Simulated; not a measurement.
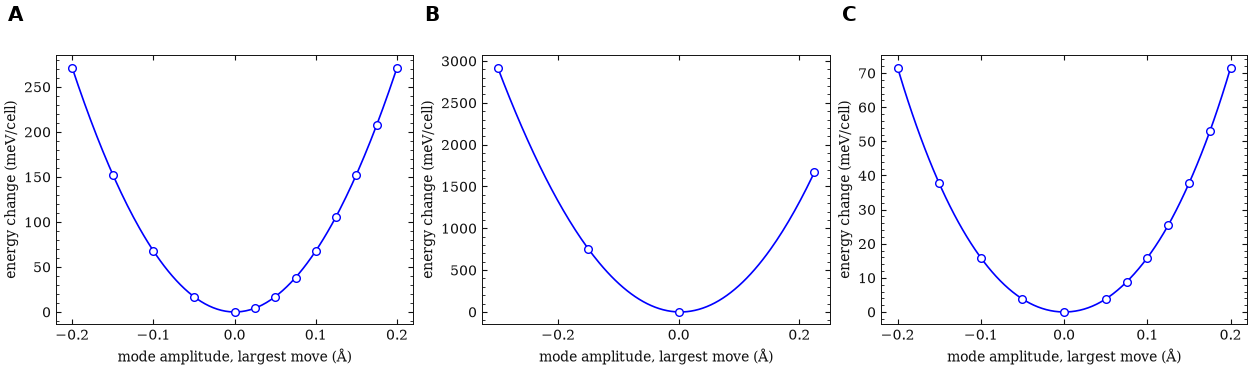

Each panel shows the energy change against mode amplitude for one of these solids: Al₂O₃, R-3 (No. 148), 8.9 Å³/atom; SiO₂, I-42d (No. 122), 14.9 Å³/atom; W, Pm-3n (No. 223), 16.1 Å³/atom.

Calculation: a normal mode of the cell frozen into a crystal at growing amplitude, by plane-wave density functional theory with PAW datasets, free energies less that of the undisturbed cell, pressure positive in compression; scalar-relativistic. Level: r2SCAN, no spin polarisation.

Which panel belongs to which solid?

Answer. A is Al₂O₃ (energy change from 0.0 meV/cell to 271.4 meV/cell); B is W (energy change from 0.0 meV/cell to 2920.5 meV/cell); C is SiO₂ (energy change from 0.0 meV/cell to 71.6 meV/cell).

Run times: 20 of the runs behind this (r2SCAN single point) needed 9.8 s to 2.2 min of wall time each (median 21 s), on 1 to 2 threads of various Arm Neoverse and Intel Xeon processors. Shared hosts; development build.
